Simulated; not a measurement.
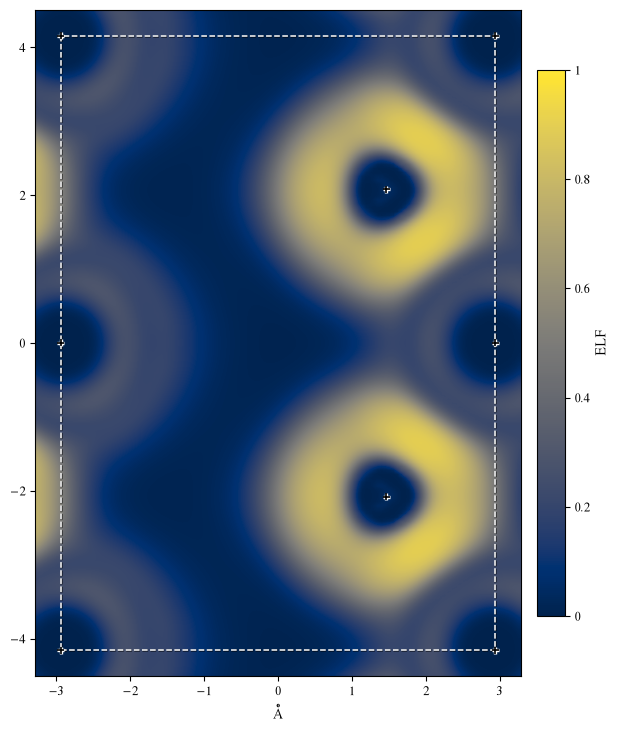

The electron localisation function on a plane through atoms (crosses mark nuclei in the plane).

Theory: DFT PBEsol, scalar-relativistic, plane waves, PAW.

Candidates:
A. W (slab), a = 3.15 Å, b = 3.15 Å, c = 23.31 Å, α = 90.00°, β = 90.00°, γ = 90.00°. Relaxed with some atoms or directions held in place (force components of up to 1.4 eV/Å remain).
B. Ti3Al, a = 2.90 Å, b = 2.90 Å, c = 18.28 Å, α = 90.00°, β = 90.00°, γ = 120.00°. Space group P-6m2; a cell that goes back to a database of computed crystals (as listed there, or changed since), not necessarily the ambient phase; computed without spin polarisation.
C. InP, a = 5.88 Å, b = 5.88 Å, c = 5.88 Å, α = 90.00°, β = 90.00°, γ = 90.00°. Space group F-43m.

Which candidate gave the map?

Answer. Candidate C: InP on the (101) plane of the conventional cell, which holds In and P. In–P (2.55 Å): the ELF peaks at about 0.90 in the valence shell of P, 0.9 Å from its nucleus, and is about 0.55 at the midpoint.

Time and hardware: 3 timed runs behind this (inputs of 2 to 8 atoms) took 15 to 73 s of wall time each, on 1 to 2 threads of various Arm Neoverse and Intel Xeon processors. The hosts were shared, and the program was a development build.
